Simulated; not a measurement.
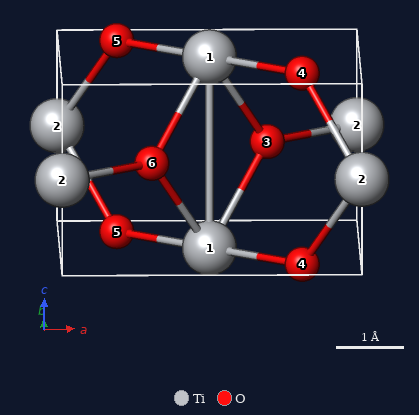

Figure 1. The starting structure (ball-and-stick view of the cell of the calculation, seen at an oblique angle; atoms are numbered from 1 in the order of the input). An atom can appear more than once, as a periodic image. Near neighbours in the periodic cell (some may lie outside the picture): Ti has 6 O at 1.92 to 1.94 Å and 2 Ti at 2.92 Å; O has 3 Ti at 1.92 to 1.94 Å.

# Geometry relaxation of TiO$_{2}$

The run: geometry relaxation of TiO$_{2}$ (P4₂/mnm, 6 atoms in the cell). Method and program: DFT PBE+U, scalar-relativistic, plane waves, PAW, Ueff = 4 eV on Ti d, no spin polarisation.

The structure derives from a Materials Project entry. It belongs to a series of runs on one base structure; here: equal strain along all axes, cell held, atoms relaxed: -3.0 %. Figures and captions count atoms from 1; the log counts them from 0 in places.

**Input file**
```yaml
crystal:
  lattice:
    - [4.5011395094, 0.0, 0.0]
    - [0.0, 4.5011395094, 0.0]
    - [0.0, 0.0, 2.9159293191]
  atoms:
    - { symbol: Ti, position: [0.5, 0.5, 0.0] }
    - { symbol: Ti, position: [0.0, 0.0, 0.5] }
    - { symbol: O, position: [0.6958653682, 0.6958653682, 0.5] }
    - { symbol: O, position: [0.8041346318, 0.1958653682, 0.0] }
    - { symbol: O, position: [0.1958653682, 0.8041346318, 0.0] }
    - { symbol: O, position: [0.3041346318, 0.3041346318, 0.5] }
basis:
  ecutwfc: 420
kpoints:
  mp_grid: { grid: [6, 6, 10] }
hamiltonian:
  xc: pbe
  hubbard: { sites: [{ species: Ti, l: d, u_eff: 4.0 }] }
scf:
  occupations: { method: gaussian, width: 0.02 }
output:
  forces: true
  stress: true
  eigenvalues: true
  write_density: true
  write_potential: true
  elf: true
  volumetric_format: npy
relax:
  adjacent_minimum: "off"
  f_tol: 0.008
  max_steps: 40
```

Run on 1 thread of Arm Neoverse V2, 24 GiB of memory available, shared host.

Launch command:
```bash
dft run input.yaml --threads 1 --pin off --max-ram 2560MiB --backend cpu --events-out ev --progress --plain --runs-dir out
```

**Log**
```
Warning: output.stress: scf.convergence.dr2_threshold = 6.4e-8 eV (the default of a walk held to its f_tol) is looser than the 6e-10 eV advised for a printed stress (1e-10 eV for each atom of the cell: 6). What an SCF threshold leaves in a stress goes as its square root, and in the free energy as the threshold itself, and one threshold admits the most on a small cell: of the crystals measured, under no hybrid functional and no lock of the moments, on runs that ended without the residual-converged pass, on stresses that held no estimate of that error, the worst erred by over 100 MPa in a component at 1e-7 eV an atom and by under 5 at 1e-10. Every solve of this run answers to scf.convergence.dr2_threshold, and the tensor of one is reported: a single SCF on the reported geometry and on this run's grids (its basis.xc_grid and basis.ecutrho_ratio typed), with scf.convergence.dr2_threshold at 6e-10 eV or tighter, prints it and tightens no other solve. Else set scf.convergence.dr2_threshold to 6e-10 eV or tighter. The threshold is an SCF's pass mark: one that does not reach it within its budget of iterations ends unconverged, or closes short of it on a stop that the run arms, and scf.convergence.dr2_threshold's page says what that costs each kind of run
Ti: projections on atomic orbitals take those of the free atom [Ne] 3s2 3p6 3d2 4s2, of charge +0.00 (hamiltonian.pseudopotentials.projection_atoms); the dataset's partial waves leave at most 4.1e-7 of an orbital's norm unspanned inside its sphere
O: projections on atomic orbitals take those of the free atom [He] 2s2 2p4, of charge +0.00 (hamiltonian.pseudopotentials.projection_atoms); the dataset's partial waves leave at most 1.9e-8 of an orbital's norm unspanned inside its sphere
Engine: dft, aarch64-unknown-linux-gnu
Pseudopotentials: kind: paw
Pseudopotential: Ti, paw, valence charge 12, recommended cutoff 420 eV (normal), Ti.paw
Pseudopotential: O, paw, valence charge 6, recommended cutoff 420 eV (normal), O.paw
Functional definition: PBE
  parameter kappa = 0.804
  parameter beta = 0.06672455060314922
  exchange = pbe_x(kappa = kappa, mu = beta*pi^2/3)
  correlation = pbe_c(beta = beta)
Crystal: 6 atoms, lattice volume = 59.077 Å³
Basis set: ecut = 420 eV, 1161 PW (Γ), exchange–correlation on 64×64×40 points (8 copies of the dense FFT grid, shifted against one another)
Bands: 30, of which v1, the nominal top of the filled ones, is band 24 counted from 1 (23 counted from 0)
Symmetry: 16 space group operations
Space group: P42/mnm (ITA 136), of the structure as read, at distance tolerance 3.9e-5 Å
k-points: 60 of 360
Non-local potential: Ti, projectors of the file, l = 0: 3, l = 1: 2, l = 2: 3, l = 3: 1
Non-local potential: O, projectors of the file, l = 0: 2, l = 1: 2, l = 2: 1
PAW form: soft (Blöchl's): semilocal exchange-correlation on the pseudo side does not see the compensation charge
PAW one-centre angular grid: Ti, 590 points (default); XC on 64 Gauss nodes
PAW one-centre angular grid: O, 110 points (default); XC on 64 Gauss nodes
Initial density: superposition of atomic densities (chi_scale 0.1, normalization cell, long waves of neutral atoms under a Hubbard term (reshape's long-wave potential 0.00 eV rms, cloud 2.26 Å wide))
Initial wavefunctions: pseudopotential atomic-orbital guess
Functional: x = pbe(κ = 0.804, μ = 0.2195149727645171), c = pbe(β = 0.06672455060314922)
SCF iter   1: F=—  HF=-7271.295588 eV  |F-HF|=—  |Δ(HF+E_count)|=         —  Δρ=1.06e-1  dr2=6.56e0  ethr=3.10e-3  ⟨swp⟩=5.6  Hψ=7287  notcnv=0
preconditioner: auto → Resta (q_TF=auto, 2.635 Å⁻¹)  ε∞=7.2  [insulator: Δε(μ)=3.420 eV  Ē_g=10.969 eV  σ=0.020 eV  W_gap=1.00  n_scr=18 (ndim 8)  ℏωp=27.3 eV  f_vac=0.000  D(μ)=0.00/eV (n_scr^D=0)  ε∞_Penn≈7.2]
SCF iter   2: F=—  HF=-7270.337938 eV  |F-HF|=—  |Δ(HF+E_count)|=   9.58e-1  Δρ=5.24e-2  dr2=9.60e-1  ethr=3.10e-3  ⟨swp⟩=2.7  Hψ=3588  notcnv=0  defer=92
SCF iter   3: F=—  HF=-7270.306523 eV  |F-HF|=—  |Δ(HF+E_count)|=   3.14e-2  Δρ=2.56e-2  dr2=2.86e-1  ethr=2.00e-3  ⟨swp⟩=2.0  Hψ=2674  notcnv=0  defer=92
SCF iter   4: F=—  HF=-7270.356911 eV  |F-HF|=—  |Δ(HF+E_count)|=   5.04e-2  Δρ=7.67e-3  dr2=3.58e-2  ethr=5.96e-4  ⟨swp⟩=2.0  Hψ=2618  notcnv=0  defer=92
SCF iter   5: F=—  HF=-7270.361687 eV  |F-HF|=—  |Δ(HF+E_count)|=   4.78e-3  Δρ=1.64e-3  dr2=2.51e-3  ethr=7.47e-5  ⟨swp⟩=2.4  Hψ=2991  notcnv=0  defer=92
SCF iter   6: F=—  HF=-7270.363002 eV  |F-HF|=—  |Δ(HF+E_count)|=   1.31e-3  Δρ=3.96e-4  dr2=9.03e-5  ethr=5.22e-6  ⟨swp⟩=2.0  Hψ=2974  notcnv=0  defer=92
SCF iter   7: F=—  HF=-7270.363042 eV  |F-HF|=—  |Δ(HF+E_count)|=   4.00e-5  Δρ=8.66e-5  dr2=4.63e-6  ethr=1.88e-7  ⟨swp⟩=2.2  Hψ=2647  notcnv=0  defer=92
SCF iter   8: F=-7270.363046 eV  HF=-7270.363046 eV  |F-HF|=7.40e-7  |Δ(HF+E_count)|=   4.62e-6  Δρ=4.34e-5  dr2=1.11e-6  ethr=3.33e-9  ⟨swp⟩=14.2  Hψ=13923  notcnv=0
SCF 1 converged in 8 iterations: F = -7270.363046 eV  dr2 = 1.11e-6
  greatest PAW one-centre occupation: 0.999 electrons in one spin orbital (limit 2), on the Ti atom at site 1 (counted from 0), in its partial waves of l = 0
relax step   1: F+E_penalty+E_count = -7270.36304554 eV  Δ(F+E_penalty+E_count) = +0.000e0 eV  max|allowed force component| = 1.526e-1 eV/Å  Δτ_max = 0.0000 Å  (8 SCF iters, dr2 threshold 1.60e-6 eV, accepted)
Initial density: handed on by an earlier stage of this run
Initial wavefunctions: those handed on with the density
iter 1 solved again at ethr=5.13e-7 eV; its pass at ethr=3.10e-3 eV (dr2=2.46e-4 eV) is discarded
SCF iter   1: F=—  HF=-7270.365639 eV  |F-HF|=—  |Δ(HF+E_count)|=         —  Δρ=6.67e-4  dr2=2.49e-4  ethr=5.13e-7  ⟨swp⟩=1.8  Hψ=5150  notcnv=0  defer=92
preconditioner: auto → Resta (q_TF=auto, 2.635 Å⁻¹)  ε∞=8.2  [insulator: Δε(μ)=2.442 eV  Ē_g=10.178 eV  σ=0.020 eV  W_gap=1.00  n_scr=18 (ndim 8)  ℏωp=27.3 eV  f_vac=0.008  D(μ)=0.00/eV (n_scr^D=0)  ε∞_Penn≈8.2]
SCF iter   2: F=—  HF=-7270.365581 eV  |F-HF|=—  |Δ(HF+E_count)|=   5.74e-5  Δρ=3.72e-4  dr2=8.66e-5  ethr=5.13e-7  ⟨swp⟩=1.0  Hψ=1708  notcnv=0  defer=92
SCF iter   3: F=-7270.365553 eV  HF=-7270.365553 eV  |F-HF|=6.66e-8  |Δ(HF+E_count)|=   2.85e-5  Δρ=5.75e-5  dr2=1.18e-6  ethr=3.03e-9  ⟨swp⟩=10.4  Hψ=13779  notcnv=0
SCF 2 converged in 3 iterations: F = -7270.365553 eV  dr2 = 1.18e-6
relax step   2: F+E_penalty+E_count = -7270.36555298 eV  Δ(F+E_penalty+E_count) = -2.507e-3 eV  max|allowed force component| = 8.159e-2 eV/Å  Δτ_max = 0.0038 Å  (3 SCF iters, dr2 threshold 1.46e-6 eV, accepted)
SCF iter   1: F=—  HF=-7270.366673 eV  |F-HF|=—  |Δ(HF+E_count)|=         —  Δρ=7.67e-4  dr2=3.52e-4  ethr=6.86e-6  ⟨swp⟩=2.0  Hψ=3843  notcnv=0  defer=92
preconditioner: auto → Resta (q_TF=auto, 2.635 Å⁻¹)  ε∞=8.2  [insulator: Δε(μ)=2.417 eV  Ē_g=10.172 eV  σ=0.020 eV  W_gap=1.00  n_scr=18 (ndim 8)  ℏωp=27.3 eV  f_vac=0.008  D(μ)=0.00/eV (n_scr^D=0)  ε∞_Penn≈8.2]
SCF iter   2: F=—  HF=-7270.366594 eV  |F-HF|=—  |Δ(HF+E_count)|=   7.92e-5  Δρ=4.40e-4  dr2=1.27e-4  ethr=7.33e-7  ⟨swp⟩=1.0  Hψ=2280  notcnv=0  defer=92
SCF iter   3: F=—  HF=-7270.366554 eV  |F-HF|=—  |Δ(HF+E_count)|=   4.00e-5  Δρ=1.14e-4  dr2=6.04e-6  ethr=2.64e-7  ⟨swp⟩=2.0  Hψ=2668  notcnv=0  defer=92
SCF iter   4: F=—  HF=-7270.366553 eV  |F-HF|=—  |Δ(HF+E_count)|=   3.47e-7  Δρ=6.15e-5  dr2=1.85e-6  ethr=1.26e-8  ⟨swp⟩=2.0  Hψ=2666  notcnv=0  defer=92
SCF iter   5: F=-7270.366553 eV  HF=-7270.366553 eV  |F-HF|=5.99e-8  |Δ(HF+E_count)|=   1.05e-7  Δρ=2.19e-5  dr2=2.60e-7  ethr=8.67e-10  ⟨swp⟩=9.9  Hψ=12074  notcnv=0
SCF 3 converged in 5 iterations: F = -7270.366553 eV  dr2 = 2.60e-7
  greatest PAW one-centre occupation: 0.999 electrons in one spin orbital (limit 2), on the Ti atom at site 0 (counted from 0), in its partial waves of l = 0
relax step   3: F+E_penalty+E_count = -7270.36655318 eV  Δ(F+E_penalty+E_count) = -1.000e-3 eV  max|allowed force component| = 1.154e-4 eV/Å  Δτ_max = 0.0044 Å  (5 SCF iters, dr2 threshold 4.16e-7 eV, accepted)
iter 1 solved again at ethr=5.41e-10 eV; its pass at ethr=3.10e-3 eV (dr2=2.60e-7 eV) is discarded
SCF iter   1: F=—  HF=-7270.366553 eV  |F-HF|=—  |Δ(HF+E_count)|=         —  Δρ=2.19e-5  dr2=2.60e-7  ethr=5.41e-10  ⟨swp⟩=1.0  Hψ=5040  notcnv=0
preconditioner: auto → Resta (q_TF=auto, 2.635 Å⁻¹)  ε∞=8.2  [insulator: Δε(μ)=2.414 eV  Ē_g=10.170 eV  σ=0.020 eV  W_gap=1.00  n_scr=18 (ndim 8)  ℏωp=27.3 eV  f_vac=0.008  D(μ)=0.00/eV (n_scr^D=0)  ε∞_Penn≈8.2]
SCF iter   2: F=—  HF=-7270.366553 eV  |F-HF|=—  |Δ(HF+E_count)|=  3.90e-10  Δρ=1.20e-5  dr2=9.32e-8  ethr=5.41e-10  ⟨swp⟩=2.3  Hψ=2652  notcnv=0
SCF iter   3: F=-7270.366553 eV  HF=-7270.366553 eV  |F-HF|=6.48e-9  |Δ(HF+E_count)|=   1.15e-8  Δρ=7.18e-6  dr2=3.99e-8  ethr=1.33e-10  ⟨swp⟩=7.9  Hψ=9856  notcnv=0
SCF 4 converged in 3 iterations: F = -7270.366553 eV  dr2 = 3.99e-8
relax step   4: F+E_penalty+E_count = -7270.36655326 eV  Δ(F+E_penalty+E_count) = -7.830e-8 eV  max|allowed force component| = 6.748e-5 eV/Å  Δτ_max = 0.0000 Å  (3 SCF iters, accepted)
```

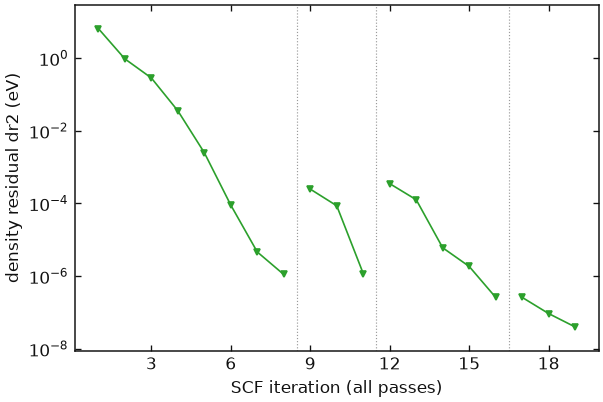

Figure 2. Convergence of the self-consistent field: density residual dr2 against the SCF iteration. The dotted lines part the SCF passes of the relaxation: geometry steps, rejected trials and re-solves on a re-selected basis. The passes take 8, 3, 5 and 3 iterations.

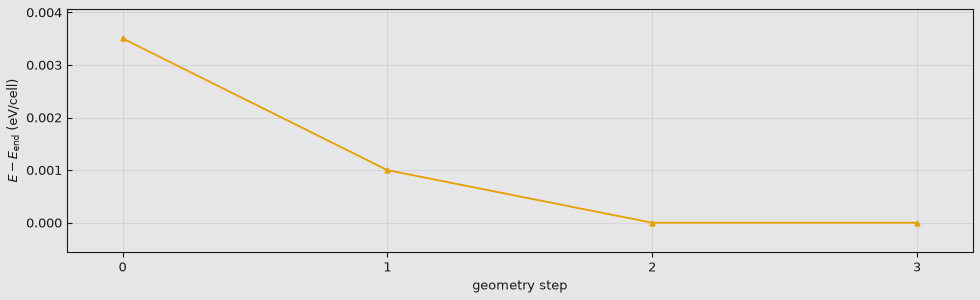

Figure 3. Progress of the relaxation, step by step (the first geometry is step 0 here and step 1 in the log). The largest moves, 0.008 Å, are those of O3, O4, O5 and O6. Ti stays in place. The cell stays as it was. Distances before and after: Ti1–O4 1.936 → 1.928 Å, Ti1–O3 1.918 → 1.924 Å. The space group stays P4_2/mnm (No. 136). The energy falls by 3.5 meV per cell of the calculation in 3 geometry steps. The largest force component goes from 0.15 to under 0.0001 eV/Å. (Atoms are counted from 1 in the order of the input.)

```
SCF converged after 3 iterations
Free energy (F): -7270.366553 eV
Harris-Foulkes:  -7270.366553 eV  (|F-HF|=6.48e-9)
Internal energy: -7270.366553 eV  (E = F + TS)
E sigma→0 (E₀):  -7270.366553 eV
Fermi energy:    11.578926 eV
--- Per-component energies (eV) ---
  E_band       = -352.996980
  E_kinetic    = 1256.881137
  E_local      = -2978.348523  (includes V_loc(G=0)·N_el)
  E_nonlocal   = 194.344875
  E_hartree    = 1136.540758
  E_xc         = -495.726879
  E_vxc        = -628.056792  (∫ρ·V_xc dr)
  E_hubbard    = 6.440891  (on-site DFT+U / exact-exchange correction)
  E_vhub       = 4.417221  (the Hubbard potential's part of the band-sum identity)
  E_paw        = -2722.129647  (= ΣΔE_a)
  E_vpaw       = -475.330734  (= ΣTr[D̂ρ^β])
  E_aug_tail   = 0.010366  (compensation charges beyond the density's cutoff)
  E_ewald      = -3668.379531
  E_smearing   = -0.000000  (= −TS)
  E_closure    = 0.000000  (closes the sum)
  Σ components = -7270.366553   (vs F -7270.366553, Δ=0.00e0)
--- Forces (eV/Å), atoms counted from 1 ---
  atom   1  Ti    -0.00000000    -0.00000000    -0.00000000
  atom   2  Ti     0.00000000    -0.00000000    -0.00000000
  atom   3  O      0.00006748     0.00006748     0.00000000
  atom   4  O     -0.00006748     0.00006748    -0.00000000
  atom   5  O      0.00006748    -0.00006748     0.00000000
  atom   6  O     -0.00006748    -0.00006748    -0.00000000
  max |Σ_I F_I| component: 1.84e-18 eV/Å
--- Stress (GPa, compression-positive) ---
       22.133413       0.000000       0.000000
        0.000000      22.133413       0.000000
        0.000000       0.000000      27.101262
  P = ⅓ Tr σ = 23.7894 GPa (237.894 kbar)
--- Band table (eV; the first three rows and the last of 60) ---
  k-point 0: bands = ["-47.4025", "-47.3779", "-23.7246", "-23.7246", "-23.5349", "-23.5349", "-23.4830", "-23.4402", "-8.2615", "-6.8489", "-6.1147", "-6.1147", "4.3279", "4.7262", "5.2407", "6.3007", "6.3007", "7.5697", "7.5697", "8.1238", "9.5338", "9.8194", "9.8194", "10.3719", "12.8228", "13.0207", "13.3318", "13.4114", "13.4114", "15.0299"]
  k-point 1: bands = ["-47.3978", "-47.3748", "-23.7118", "-23.7118", "-23.5327", "-23.5327", "-23.5301", "-23.4908", "-8.1478", "-6.7876", "-6.1601", "-6.1601", "4.4688", "4.8324", "5.3559", "6.1655", "6.1655", "7.8073", "7.8073", "7.8194", "9.1201", "9.6290", "9.6290", "10.2956", "13.0734", "13.1120", "13.2813", "13.5171", "13.5171", "15.1944"]
  k-point 2: bands = ["-47.3848", "-47.3664", "-23.6777", "-23.6777", "-23.6522", "-23.6223", "-23.5278", "-23.5278", "-7.8353", "-6.6385", "-6.2813", "-6.2813", "4.8534", "5.1078", "5.6962", "6.0118", "6.0118", "7.1267", "8.2340", "8.2340", "8.2368", "9.1218", "9.1218", "10.0165", "13.2121", "13.3035", "13.5682", "13.7964", "13.7964", "15.0536"]
  k-point 59: bands = ["-47.3423", "-47.3423", "-23.9604", "-23.9604", "-23.5720", "-23.5720", "-23.5362", "-23.5362", "-6.7097", "-6.7097", "-6.4700", "-6.4700", "5.3805", "5.3805", "5.4292", "5.4292", "6.5775", "6.5775", "7.4035", "7.4035", "8.9661", "8.9661", "9.6395", "9.6395", "13.5596", "13.5596", "13.9747", "13.9747", "14.2750", "14.2750"]
Occupation matrices written to [file]
--- Relaxed structure (4 steps of the walk, 4 accepted, 0 SCFs on fresh bases) ---
  F+E_penalty+E_count = -7270.36655326 eV   max|allowed force component| = 6.748e-5 eV/Å
  atoms:
    - { symbol: Ti, position: [0.49999999999999994, 0.49999999999999994, 3.6691416625408516e-35] }
    - { symbol: Ti, position: [-4.817456425073253e-20, 4.8174564250732546e-20, 0.5] }
    - { symbol: O, position: [0.6971446026280986, 0.6971446026280986, 0.5] }
    - { symbol: O, position: [0.8028553973719013, 0.19714460262809858, -1.2885332137741888e-35] }
    - { symbol: O, position: [0.19714460262809858, 0.8028553973719013, -1.9077386626292792e-35] }
    - { symbol: O, position: [0.3028553973719014, 0.3028553973719014, 0.5] }
```

**Trajectory as extended XYZ (Å, eV, eV/Å), 4 frames, from step=1 to step=4**
```
6
Lattice="4.5011 0.0000 0.0000 0.0000 4.5011 0.0000 0.0000 0.0000 2.9159" Properties=species:S:1:pos:R:3:forces:R:3 step=1 energy=-7270.36305
Ti    2.2506    2.2506    0.0000    0.0000   0.0000   0.0000
Ti    0.0000    0.0000    1.4580    0.0000   0.0000   0.0000
O     3.1322    3.1322    1.4580    0.1526   0.1526   0.0000
O     3.6195    0.8816    0.0000   -0.1526   0.1526   0.0000
O     0.8816    3.6195    0.0000    0.1526  -0.1526   0.0000
O     1.3690    1.3690    1.4580   -0.1526  -0.1526   0.0000
6
Lattice="4.5011 0.0000 0.0000 0.0000 4.5011 0.0000 0.0000 0.0000 2.9159" Properties=species:S:1:pos:R:3:forces:R:3 step=2 energy=-7270.36555
Ti    2.2506    2.2506    0.0000    0.0000   0.0000   0.0000
Ti    0.0000    0.0000    1.4580    0.0000   0.0000   0.0000
O     3.1349    3.1349    1.4580    0.0816   0.0816   0.0000
O     3.6168    0.8843    0.0000   -0.0816   0.0816   0.0000
O     0.8843    3.6168    0.0000    0.0816  -0.0816   0.0000
O     1.3663    1.3663    1.4580   -0.0816  -0.0816   0.0000
6
Lattice="4.5011 0.0000 0.0000 0.0000 4.5011 0.0000 0.0000 0.0000 2.9159" Properties=species:S:1:pos:R:3:forces:R:3 step=3 energy=-7270.36655
Ti    2.2506    2.2506    0.0000    0.0000   0.0000   0.0000
Ti    0.0000    0.0000    1.4580    0.0000   0.0000   0.0000
O     3.1379    3.1379    1.4580    0.0001   0.0001   0.0000
O     3.6138    0.8874    0.0000   -0.0001   0.0001   0.0000
O     0.8874    3.6138    0.0000    0.0001  -0.0001   0.0000
O     1.3632    1.3632    1.4580   -0.0001  -0.0001   0.0000
6
Lattice="4.5011 0.0000 0.0000 0.0000 4.5011 0.0000 0.0000 0.0000 2.9159" Properties=species:S:1:pos:R:3:forces:R:3 step=4 energy=-7270.36655
Ti    2.2506    2.2506    0.0000    0.0000   0.0000   0.0000
Ti    0.0000    0.0000    1.4580    0.0000   0.0000   0.0000
O     3.1379    3.1379    1.4580    0.0001   0.0001   0.0000
O     3.6138    0.8874    0.0000   -0.0001   0.0001   0.0000
O     0.8874    3.6138    0.0000    0.0001  -0.0001   0.0000
O     1.3632    1.3632    1.4580   -0.0001  -0.0001   0.0000
```

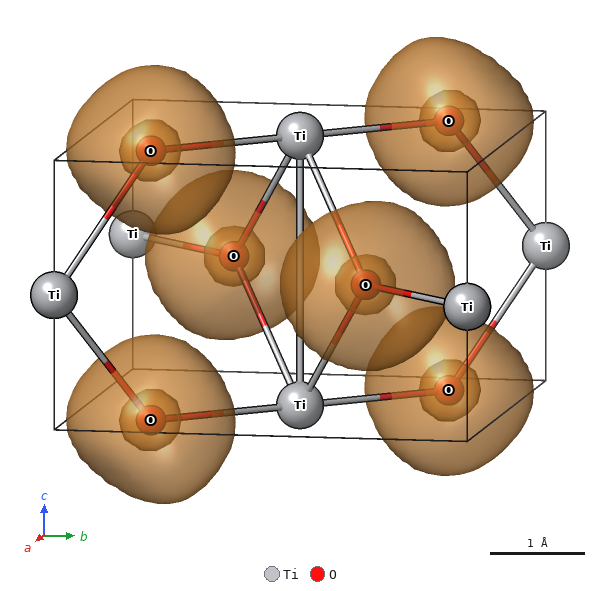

Figure 4. Isosurface of the electron localisation function at 0.65 (orange), seen slightly off an axis. Only the valence region is drawn (cores and ρ < 0.01 e/Å³ removed). Sticks mark near contacts. The outline is the cell set on symmetry axes. Along the contacts the grid gives the following. Ti–O (1.92 Å): the ELF is about 0.20 at the midpoint. Ti–Ti (2.92 Å): the ELF is about 0.10 at the midpoint. In a PAW calculation such maps are meaningful between the atoms, not at the nuclei.

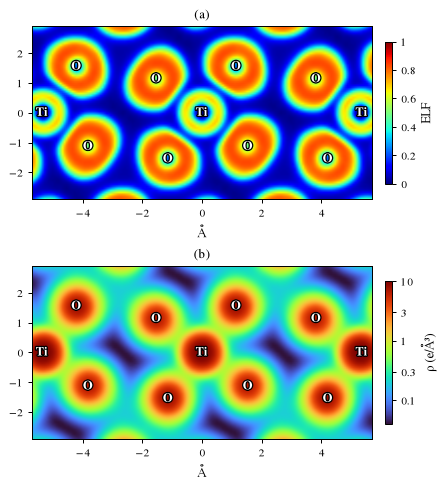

Figure 5. (a) ELF; (b) valence pseudo-density on the (111) plane of the conventional cell. Ti–O (1.92 Å): the density is about 0.78 e/Å³ at the midpoint; the ELF is about 0.20 at the midpoint. Away from the nuclei the density in this plane falls to 0.04 e/Å³ at its lowest. The strong features right at Ti lie inside the PAW spheres (semicore, d or f shells) and say nothing about bonding.

**Summary**

| quantity | value |
| --- | --- |
| outcome | converged |
| space group (tolerance 0.01 Å) | P4₂/mnm (136) |
| electrons treated | 48 |
| free energy | −7270.3666 eV |
| Fermi energy | 11.579 eV |
| gap on the k-point mesh | 2.41 eV |
| pressure | 23.79 GPa |
| final volume | 59.08 Å³ |
| largest force (length of the vector) at the end | under 0.001 eV/Å |
| final cell | a = 4.501 Å, b = 4.501 Å, c = 2.916 Å, α = 90.00°, β = 90.00°, γ = 90.00° |
| wall time | 27 s |
| peak memory | 0.45 GiB |

The program warns: the SCF threshold is looser than advised for the printed stress. The cell is under a pressure of 24 GPa at this level, so it is not at its volume of zero pressure.
